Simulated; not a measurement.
# Geometry relaxation, with input and output: TiPbO₃ (part 1 of 2)

System: TiPbO₃ (5 atoms in the cell).
Method: DFT PBE, scalar-relativistic, plane waves, PAW, no spin polarisation.

The structure derives from an entry of the Crystallography Open Database. Figures and captions count atoms from 1; the log counts them from 0 in places.

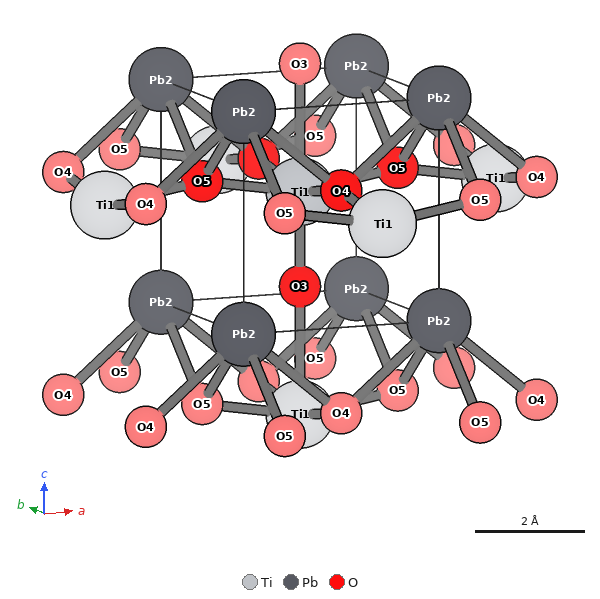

The structure as given in the input (ball-and-stick view of the cell of the calculation, seen slightly off an axis; neighbours outside the cell are drawn fainter; atoms are numbered from 1 in the order of the input). An atom can appear more than once, as a periodic image. Near neighbours in the periodic cell (some may lie outside the picture): Ti has 6 O at 1.76 to 2.39 Å; Pb has 4 O at 2.52 Å; O has 2 Ti at 1.76 to 2.39 Å; O has 2 Pb at 2.52 Å and 2 Ti at 1.98 Å.

**Input**
```yaml
crystal:
  lattice:
    - [3.8992002826, 0.0, 0.0]
    - [0.0, 3.8992002826, 0.0]
    - [0.0, 0.0, 4.1499003008]
  atoms:
    - { symbol: Ti, position: [0.5, 0.5, 0.5382] }
    - { symbol: Pb, position: [0.0, 0.0, 0.0] }
    - { symbol: O, position: [0.5, 0.5, 0.113] }
    - { symbol: O, position: [0.5, 0.0, 0.615] }
    - { symbol: O, position: [0.0, 0.5, 0.615] }
basis:
  ecutwfc: 420
kpoints:
  mp_grid: { grid: [8, 8, 8] }
hamiltonian:
  xc: pbe
scf:
  occupations: { method: gaussian, width: 0.02 }
output:
  forces: true
  stress: true
  eigenvalues: true
  write_density: true
  write_potential: true
  elf: true
  volumetric_format: npy
relax:
  adjacent_minimum: "off"
  f_tol: 0.005
  max_steps: 80
  cell: { stress_tol: 0.05 }
```

Machine: 4 threads of Intel Xeon @ 2.50GHz (Skylake/Cascade Lake), 189 GiB of memory available, shared host.

Command:
```bash
dft run input.yaml --threads 4 --pin off --max-ram 9216MiB --backend cpu --events-out ev --progress --plain --runs-dir out
```

**What the program printed**
```
Engine: dft, x86_64-unknown-linux-gnu
Pseudopotentials: kind: paw
Pseudopotential: Ti, paw, valence charge 12, recommended cutoff 420 eV (normal), Ti.paw
Pseudopotential: Pb, paw, valence charge 14, recommended cutoff 420 eV (normal), Pb.paw
Pseudopotential: O, paw, valence charge 6, recommended cutoff 420 eV (normal), O.paw
Functional definition: PBE
  parameter kappa = 0.804
  parameter beta = 0.06672455060314922
  exchange = pbe_x(kappa = kappa, mu = beta*pi^2/3)
  correlation = pbe_c(beta = beta)
Crystal: 5 atoms, lattice volume = 63.094 Å³
Basis set: ecut = 420 eV, 1261 PW (Γ), exchange–correlation on 54×54×60 points (8 copies of the dense FFT grid, shifted against one another)
Bands: 27, of which v1, the nominal top of the filled ones, is band 22 counted from 1 (21 counted from 0)
Symmetry: 8 space group operations
Space group: P4mm (ITA 99), of the structure as read, at distance tolerance 4.0e-5 Å
k-points: 75 of 512 (time reversal used)
Non-local potential: Ti, projectors of the file, l = 0: 3, l = 1: 2, l = 2: 3, l = 3: 1
Non-local potential: Pb, projectors of the file, l = 0: 2, l = 1: 2, l = 2: 2, l = 3: 2
Non-local potential: O, projectors of the file, l = 0: 2, l = 1: 2, l = 2: 1
PAW form: soft (Blöchl's): semilocal exchange-correlation on the pseudo side does not see the compensation charge
PAW one-centre angular grid: Ti, 590 points (default); XC on 64 Gauss nodes
PAW one-centre angular grid: Pb, 590 points (default); XC on 64 Gauss nodes
PAW one-centre angular grid: O, 110 points (default); XC on 64 Gauss nodes
Initial density: superposition of atomic densities (neutral atoms: chi_scale 0, normalization atom), corrected by the library's trained network
Initial wavefunctions: pseudopotential atomic-orbital guess
Functional: x = pbe(κ = 0.804, μ = 0.2195149727645171), c = pbe(β = 0.06672455060314922)
SCF iter   1: F=—  HF=-16112.447809 eV  |F-HF|=—  |Δ(HF+E_count)|=         —  Δρ=1.71e-3  dr2=1.08e-3  ethr=1.77e-3  ⟨swp⟩=6.7  Hψ=9758  notcnv=0
preconditioner: auto → Resta (q_TF=auto, 2.569 Å⁻¹)  ε∞=5.9  [insulator: Δε(μ)=1.769 eV  Ē_g=12.729 eV  σ=0.020 eV  W_gap=1.00  n_scr=18 (ndim 8)  ℏωp=28.0 eV  f_vac=0.000  D(μ)=0.00/eV (n_scr^D=0)  ε∞_Penn≈5.9]
SCF iter   2: F=—  HF=-16112.448115 eV  |F-HF|=—  |Δ(HF+E_count)|=   3.06e-4  Δρ=7.61e-4  dr2=1.52e-4  ethr=2.46e-6  ⟨swp⟩=2.1  Hψ=3547  notcnv=0  defer=54
SCF iter   3: F=—  HF=-16112.448343 eV  |F-HF|=—  |Δ(HF+E_count)|=   2.28e-4  Δρ=2.33e-4  dr2=2.31e-5  ethr=3.45e-7  ⟨swp⟩=2.1  Hψ=2696  notcnv=0  defer=54
SCF iter   4: F=—  HF=-16112.448337 eV  |F-HF|=—  |Δ(HF+E_count)|=   6.40e-6  Δρ=3.99e-5  dr2=9.58e-7  ethr=5.24e-8  ⟨swp⟩=3.0  Hψ=3755  notcnv=0  defer=54
iter 5 did not close the SCF: its close was put off for the readings that it lacked (scf_convergence_deferred on its scf_iter line)
SCF iter   5: F=-16112.448337 eV  HF=-16112.448337 eV  |F-HF|=7.40e-9  |Δ(HF+E_count)|=   2.59e-7  Δρ=9.68e-6  dr2=6.49e-8  ethr=2.18e-9  ⟨swp⟩=2.1  Hψ=2859  notcnv=0  defer=54
SCF iter   6: F=-16112.448337 eV  HF=-16112.448337 eV  |F-HF|=6.82e-10  |Δ(HF+E_count)|=   1.44e-8  Δρ=3.59e-6  dr2=8.19e-9  ethr=1.47e-10  ⟨swp⟩=9.7  Hψ=14003  notcnv=0
SCF 1 converged in 6 iterations: F = -16112.448337 eV  dr2 = 8.19e-9
  greatest PAW one-centre occupation: 0.999 electrons in one spin orbital (limit 2), on the Ti atom at site 0 (counted from 0), in its partial waves of l = 0
relax step   1: F+E_penalty+E_count = -16112.44833707 eV  Δ(F+E_penalty+E_count) = +0.000e0 eV  max|allowed force component| = 2.826e-1 eV/Å  Δτ_max = 0.0000 Å  P = +5.253 GPa  Ω = 63.094 Å³  (6 SCF iters, dr2 threshold 1.00e-7 eV, accepted)
Crystal: 5 atoms, lattice volume = 65.562 Å³
Basis set: ecut = 420 eV, 1279 PW (Γ), exchange–correlation on 54×54×60 points (8 copies of the dense FFT grid, shifted against one another)
Initial density: handed on by an earlier stage of this run
Initial wavefunctions: those handed on with the density
iter 1 solved again at ethr=3.87e-5 eV; its pass at ethr=3.10e-3 eV (dr2=1.70e-2 eV) is discarded
SCF iter   1: F=—  HF=-16112.479313 eV  |F-HF|=—  |Δ(HF+E_count)|=         —  Δρ=5.78e-3  dr2=1.70e-2  ethr=3.87e-5  ⟨swp⟩=2.0  Hψ=12846  notcnv=0
preconditioner: auto → Resta (q_TF=auto, 2.553 Å⁻¹)  ε∞=5.8  [insulator: Δε(μ)=1.807 eV  Ē_g=12.567 eV  σ=0.020 eV  W_gap=1.00  n_scr=18 (ndim 8)  ℏωp=27.5 eV  f_vac=0.001  D(μ)=0.00/eV (n_scr^D=0)  ε∞_Penn≈5.8]
SCF iter   2: F=—  HF=-16112.475902 eV  |F-HF|=—  |Δ(HF+E_count)|=   3.41e-3  Δρ=2.03e-3  dr2=2.21e-3  ethr=3.87e-5  ⟨swp⟩=2.1  Hψ=3038  notcnv=0
SCF iter   3: F=—  HF=-16112.475669 eV  |F-HF|=—  |Δ(HF+E_count)|=   2.32e-4  Δρ=6.14e-4  dr2=2.32e-4  ethr=5.03e-6  ⟨swp⟩=2.0  Hψ=3057  notcnv=0
SCF iter   4: F=—  HF=-16112.475648 eV  |F-HF|=—  |Δ(HF+E_count)|=   2.10e-5  Δρ=9.39e-5  dr2=8.19e-6  ethr=5.28e-7  ⟨swp⟩=2.3  Hψ=3112  notcnv=0
iter 5 did not close the SCF: its close was put off for the readings that it lacked (scf_convergence_deferred on its scf_iter line)
SCF iter   5: F=-16112.475653 eV  HF=-16112.475653 eV  |F-HF|=1.11e-7  |Δ(HF+E_count)|=   4.66e-6  Δρ=2.46e-5  dr2=4.68e-7  ethr=1.86e-8  ⟨swp⟩=2.1  Hψ=3070  notcnv=0
SCF iter   6: F=-16112.475653 eV  HF=-16112.475653 eV  |F-HF|=7.44e-10  |Δ(HF+E_count)|=   2.71e-7  Δρ=7.47e-6  dr2=3.01e-8  ethr=1.06e-9  ⟨swp⟩=8.2  Hψ=14731  notcnv=0
SCF 2 converged in 6 iterations: F = -16112.475653 eV  dr2 = 3.01e-8
relax step   2: F+E_penalty+E_count = -16112.47565341 eV  Δ(F+E_penalty+E_count) = -2.732e-2 eV  max|allowed force component| = 3.030e-1 eV/Å  Δτ_max = 0.0272 Å  P = -0.272 GPa  Ω = 65.562 Å³  energy of the carried Pulay correction = -8.499e-3 eV  (6 SCF iters, dr2 threshold 5.00e-7 eV, accepted)
[... from here on the SCF iterations and repeated set-up lines of each step are left out, up to the last step ...]
SCF 3 converged in 6 iterations: F = -16112.481322 eV  dr2 = 1.46e-9
relax step   3: F+E_penalty+E_count = -16112.48132190 eV  Δ(F+E_penalty+E_count) = -5.668e-3 eV  max|allowed force component| = 2.404e-1 eV/Å  Δτ_max = 0.0110 Å  P = -0.411 GPa  Ω = 65.650 Å³  energy of the carried Pulay correction = -8.795e-3 eV  (6 SCF iters, dr2 threshold 5.00e-7 eV, accepted)
SCF 4 converged in 6 iterations: F = -16112.490237 eV  dr2 = 1.84e-8
relax step   4: F+E_penalty+E_count = -16112.49023742 eV  Δ(F+E_penalty+E_count) = -8.916e-3 eV  max|allowed force component| = 3.943e-1 eV/Å  Δτ_max = 0.0316 Å  P = -0.395 GPa  Ω = 66.157 Å³  energy of the carried Pulay correction = -1.050e-2 eV  (6 SCF iters, dr2 threshold 5.00e-7 eV, accepted)
SCF 5 converged in 6 iterations: F = -16112.496376 eV  dr2 = 6.48e-9
relax step   5: F+E_penalty+E_count = -16112.49637624 eV  Δ(F+E_penalty+E_count) = -6.139e-3 eV  max|allowed force component| = 2.498e-1 eV/Å  Δτ_max = 0.0195 Å  P = -0.236 GPa  Ω = 66.599 Å³  energy of the carried Pulay correction = -1.197e-2 eV  (6 SCF iters, dr2 threshold 5.00e-7 eV, accepted)
SCF 6 converged in 6 iterations: F = -16112.496869 eV  dr2 = 3.61e-8
relax step   6: F+E_penalty+E_count = -16112.49686939 eV  Δ(F+E_penalty+E_count) = -4.931e-4 eV  max|allowed force component| = 1.027e-1 eV/Å  Δτ_max = 0.0482 Å  P = +0.395 GPa  Ω = 67.638 Å³  energy of the carried Pulay correction = -1.540e-2 eV  (6 SCF iters, dr2 threshold 5.00e-7 eV, accepted)
SCF 7 converged in 6 iterations: F = -16112.498221 eV  dr2 = 4.86e-9
relax step   7: F+E_penalty+E_count = -16112.49822060 eV  Δ(F+E_penalty+E_count) = -1.351e-3 eV  max|allowed force component| = 6.668e-2 eV/Å  Δτ_max = 0.0148 Å  P = -0.335 GPa  Ω = 67.538 Å³  energy of the carried Pulay correction = -1.507e-2 eV  (6 SCF iters, dr2 threshold 5.00e-7 eV, accepted)
SCF 8 converged in 6 iterations: F = -16112.499171 eV  dr2 = 9.96e-10
relax step   8: F+E_penalty+E_count = -16112.49917118 eV  Δ(F+E_penalty+E_count) = -9.506e-4 eV  max|allowed force component| = 1.250e-2 eV/Å  Δτ_max = 0.0029 Å  P = +0.182 GPa  Ω = 67.281 Å³  energy of the carried Pulay correction = -1.423e-2 eV  (6 SCF iters, dr2 threshold 5.00e-7 eV, accepted)
SCF 9 converged in 6 iterations: F = -16112.498790 eV  dr2 = 3.82e-10
relax step   9: F+E_penalty+E_count = -16112.49879032 eV  Δ(F+E_penalty+E_count) = +3.809e-4 eV  max|allowed force component| = 5.950e-4 eV/Å  Δτ_max = 0.0032 Å  P = +0.006 GPa  Ω = 67.421 Å³  energy of the carried Pulay correction = -1.469e-2 eV  (6 SCF iters, dr2 threshold 1.02e-7 eV, accepted)
SCF 10 converged in 7 iterations: F = -16112.532988 eV  dr2 = 2.35e-11
relax step  10: F+E_penalty+E_count = -16112.53298808 eV  Δ(F+E_penalty+E_count) = -3.420e-2 eV  max|allowed force component| = 1.000e-2 eV/Å  Δτ_max = 0.0000 Å  P = +0.774 GPa  Ω = 67.421 Å³  stress off target by 1.64e0 GPa  SCF on the basis re-selected at this cell (its energy is not comparable with the rows above)  (7 SCF iters)
SCF 11 converged in 6 iterations: F = -16112.541078 eV  dr2 = 4.50e-8
relax step  11: F+E_penalty+E_count = -16112.54107836 eV  Δ(F+E_penalty+E_count) = -8.090e-3 eV  max|allowed force component| = 2.164e-1 eV/Å  Δτ_max = 0.0374 Å  P = +0.465 GPa  Ω = 68.832 Å³  energy of the carried Pulay correction = -5.039e-3 eV  (6 SCF iters, dr2 threshold 5.00e-7 eV, accepted)
SCF 12 converged in 7 iterations: F = -16112.539358 eV  dr2 = 1.11e-7
relax step  12: F+E_penalty+E_count = -16112.53935822 eV  Δ(F+E_penalty+E_count) = +1.720e-3 eV  max|allowed force component| = 1.076e-1 eV/Å  Δτ_max = 0.0341 Å  P = +0.307 GPa  Ω = 69.806 Å³  energy of the carried Pulay correction = -9.045e-3 eV  (7 SCF iters, dr2 threshold 5.00e-7 eV, accepted)
SCF 13 converged in 6 iterations: F = -16112.540330 eV  dr2 = 1.39e-8
relax step  13: F+E_penalty+E_count = -16112.54033017 eV  Δ(F+E_penalty+E_count) = -9.719e-4 eV  max|allowed force component| = 5.795e-2 eV/Å  Δτ_max = 0.0173 Å  P = -0.327 GPa  Ω = 69.734 Å³  energy of the carried Pulay correction = -8.735e-3 eV  (6 SCF iters, dr2 threshold 5.00e-7 eV, accepted)
SCF 14 converged in 6 iterations: F = -16112.541058 eV  dr2 = 1.03e-9
relax step  14: F+E_penalty+E_count = -16112.54105790 eV  Δ(F+E_penalty+E_count) = -7.277e-4 eV  max|allowed force component| = 6.670e-3 eV/Å  Δτ_max = 0.0028 Å  P = -0.020 GPa  Ω = 69.646 Å³  energy of the carried Pulay correction = -8.358e-3 eV  (6 SCF iters, dr2 threshold 3.90e-7 eV, accepted)
SCF 15 converged in 6 iterations: F = -16112.541194 eV  dr2 = 3.35e-11
relax step  15: F+E_penalty+E_count = -16112.54119354 eV  Δ(F+E_penalty+E_count) = -1.356e-4 eV  max|allowed force component| = 3.972e-3 eV/Å  Δτ_max = 0.0006 Å  P = -0.005 GPa  Ω = 69.616 Å³  energy of the carried Pulay correction = -8.227e-3 eV  (6 SCF iters, accepted)
SCF 16 converged in 6 iterations: F = -16112.554276 eV  dr2 = 4.70e-11
relax step  16: F+E_penalty+E_count = -16112.55427595 eV  Δ(F+E_penalty+E_count) = -1.308e-2 eV  max|allowed force component| = 1.146e-3 eV/Å  Δτ_max = 0.0000 Å  P = +0.127 GPa  Ω = 69.616 Å³  stress off target by 5.24e-1 GPa  SCF on the basis re-selected at this cell (its energy is not comparable with the rows above)  (6 SCF iters)
SCF 17 converged in 6 iterations: F = -16112.554562 eV  dr2 = 3.30e-7
relax step  17: F+E_penalty+E_count = -16112.55456231 eV  Δ(F+E_penalty+E_count) = -2.864e-4 eV  max|allowed force component| = 3.756e-2 eV/Å  Δτ_max = 0.0146 Å  P = +0.234 GPa  Ω = 70.081 Å³  energy of the carried Pulay correction = -1.501e-3 eV  (6 SCF iters, dr2 threshold 5.00e-7 eV, accepted)
SCF 18 converged in 5 iterations: F = -16112.553627 eV  dr2 = 2.62e-7
relax step  18: F+E_penalty+E_count = -16112.55362714 eV  Δ(F+E_penalty+E_count) = +9.352e-4 eV  max|allowed force component| = 8.022e-3 eV/Å  Δτ_max = 0.0055 Å  P = -0.104 GPa  Ω = 70.397 Å³  energy of the carried Pulay correction = -2.586e-3 eV  (5 SCF iters, dr2 threshold 3.23e-7 eV, accepted)
SCF 19 converged in 5 iterations: F = -16112.554001 eV  dr2 = 2.22e-8
relax step  19: F+E_penalty+E_count = -16112.55400067 eV  Δ(F+E_penalty+E_count) = -3.735e-4 eV  max|allowed force component| = 2.673e-3 eV/Å  Δτ_max = 0.0017 Å  P = -0.001 GPa  Ω = 70.301 Å³  energy of the carried Pulay correction = -2.250e-3 eV  (5 SCF iters, dr2 threshold 3.59e-8 eV, accepted)
SCF 20 converged in 7 iterations: F = -16112.556718 eV  dr2 = 1.45e-11
relax step  20: F+E_penalty+E_count = -16112.55671775 eV  Δ(F+E_penalty+E_count) = -2.717e-3 eV  max|allowed force component| = 3.574e-3 eV/Å  Δτ_max = 0.0000 Å  P = +0.018 GPa  Ω = 70.301 Å³  stress off target by 1.22e-1 GPa  SCF on the basis re-selected at this cell (its energy is not comparable with the rows above)  (7 SCF iters)
SCF 21 converged in 5 iterations: F = -16112.556544 eV  dr2 = 1.07e-8
relax step  21: F+E_penalty+E_count = -16112.55654440 eV  Δ(F+E_penalty+E_count) = +1.733e-4 eV  max|allowed force component| = 3.102e-3 eV/Å  Δτ_max = 0.0023 Å  P = +0.006 GPa  Ω = 70.384 Å³  energy of the carried Pulay correction = -2.545e-4 eV  (5 SCF iters, dr2 threshold 3.74e-8 eV, accepted)
SCF 22 converged in 8 iterations: F = -16112.556370 eV  dr2 = 3.19e-11
relax step  22: F+E_penalty+E_count = -16112.55636977 eV  Δ(F+E_penalty+E_count) = +1.746e-4 eV  max|allowed force component| = 1.501e-3 eV/Å  Δτ_max = 0.0018 Å  P = -0.003 GPa  Ω = 70.445 Å³  energy of the carried Pulay correction = -4.463e-4 eV  (8 SCF iters, accepted)
iter 1 solved again at ethr=4.04e-8 eV; its pass at ethr=3.10e-3 eV (dr2=1.78e-5 eV) is discarded
SCF iter   1: F=—  HF=-16112.556825 eV  |F-HF|=—  |Δ(HF+E_count)|=         —  Δρ=5.85e-5  dr2=1.23e-7  ethr=4.04e-8  ⟨swp⟩=3.5  Hψ=14748  notcnv=0
preconditioner: auto → Resta (q_TF=auto, 2.522 Å⁻¹)  ε∞=5.4  [insulator: Δε(μ)=1.968 eV  Ē_g=12.621 eV  σ=0.020 eV  W_gap=1.00  n_scr=18 (ndim 8)  ℏωp=26.5 eV  f_vac=0.012  D(μ)=0.00/eV (n_scr^D=0)  ε∞_Penn≈5.4]
SCF iter   2: F=—  HF=-16112.556841 eV  |F-HF|=—  |Δ(HF+E_count)|=   1.59e-5  Δρ=3.05e-5  dr2=7.82e-8  ethr=2.81e-10  ⟨swp⟩=2.5  Hψ=3743  notcnv=0
SCF iter   3: F=—  HF=-16112.556846 eV  |F-HF|=—  |Δ(HF+E_count)|=   5.40e-6  Δρ=1.61e-5  dr2=2.25e-8  ethr=1.78e-10  ⟨swp⟩=2.1  Hψ=2724  notcnv=0
SCF iter   4: F=—  HF=-16112.556848 eV  |F-HF|=—  |Δ(HF+E_count)|=   1.85e-6  Δρ=1.57e-6  dr2=3.66e-10  ethr=5.11e-11  ⟨swp⟩=2.0  Hψ=3146  notcnv=0
SCF iter   5: F=—  HF=-16112.556848 eV  |F-HF|=—  |Δ(HF+E_count)|=   1.35e-8  Δρ=3.98e-7  dr2=6.01e-11  ethr=1.00e-12  ⟨swp⟩=2.1  Hψ=3311  notcnv=0
SCF iter   6: F=-16112.556848 eV  HF=-16112.556848 eV  |F-HF|=4.18e-11  |Δ(HF+E_count)|=  4.18e-11  Δρ=1.70e-7  dr2=7.57e-12  ethr=1.00e-12  ⟨swp⟩=6.5  Hψ=9361  notcnv=0
SCF 23 converged in 6 iterations: F = -16112.556848 eV  dr2 = 7.57e-12
relax step  23: F+E_penalty+E_count = -16112.55684832 eV  Δ(F+E_penalty+E_count) = -4.785e-4 eV  max|allowed force component| = 1.282e-3 eV/Å  Δτ_max = 0.0000 Å  P = -0.000 GPa  Ω = 70.445 Å³  stress off target by 1.60e-2 GPa  SCF on the basis re-selected at this cell (its energy is not comparable with the rows above)  (6 SCF iters)
```

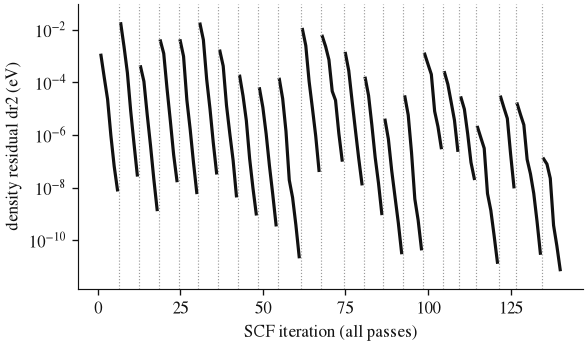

Convergence of the self-consistent field: density residual dr2 against the SCF iteration. The dotted lines part the SCF passes of the relaxation: geometry steps, rejected trials and re-solves on a re-selected basis. The 23 passes take 5 to 8 iterations each, 140 in all.

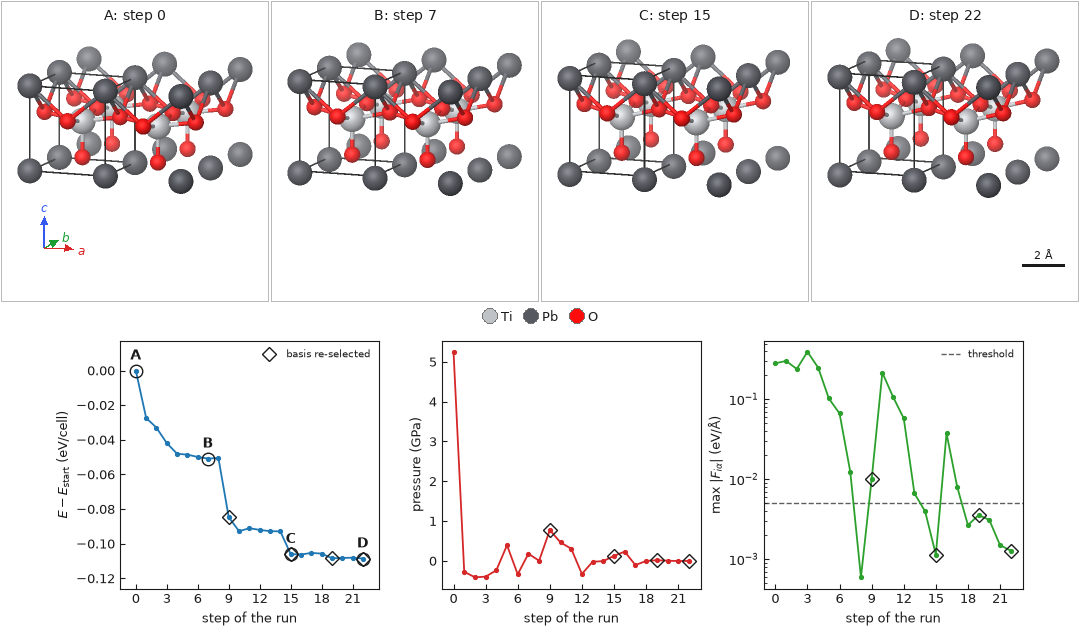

Frames of the relaxation (ball-and-stick view of the cell of the calculation, repeated 2 × 2 × 1, seen slightly off an axis) above the curves, on which the letters mark them (the first geometry is step 0 here and step 1 in the log).

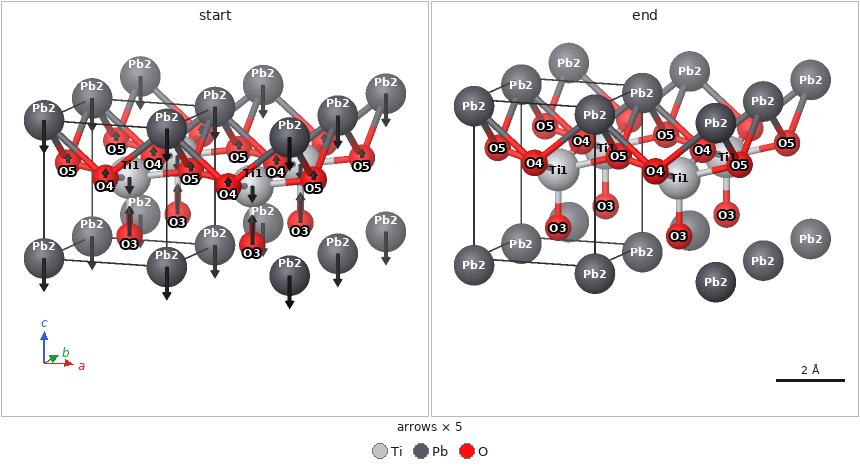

Before (left) and after (right) the relaxation, at one scale (ball-and-stick view of the cell of the calculation, repeated 2 × 2 × 1, seen slightly off an axis). The black arrows give the displacements (without the part carried along by the change of the cell), magnified 5 times. Pb2 moves most relative to the cell: 0.20 Å. By element the largest moves are Pb 0.20 Å, O 0.19 Å, Ti 0.10 Å. The drawn cell changes as follows: a = b 3.899 → 3.839 Å (−1.5 %), c 4.150 → 4.779 Å (+15.2 %); the volume changes by +11.7 %. Among the contacts that change: Ti1–O3 2.385 → 3.039 Å, Pb2–O4 2.521 → 2.484 Å, Ti1–O4 1.975 → 1.992 Å. Among the angles that change: O4–Ti1–O4 161.4° → 149.1°, Ti1–O5–Ti1 161.4° → 149.1°, O3–Ti1–O4 99.3° → 105.5°. The space group stays P4mm (No. 99). Over 18 geometry steps the energy falls by 0.108 eV per cell of the calculation. Largest force component: 0.28 eV/Å at the start, 0.0013 eV/Å at the end. Pressure: 5.25 GPa at the start and 0.00 GPa at the end. 3 further SCFs at an unchanged geometry re-selected the plane-wave basis for the new cell. The energy change given includes the shifts at the re-selections in mid-walk, which come without any move. A last SCF at the same geometry on a re-selected plane-wave basis shifts the energy by −0.5 meV per cell of the calculation. (Atoms are counted from 1 in the order of the input.)
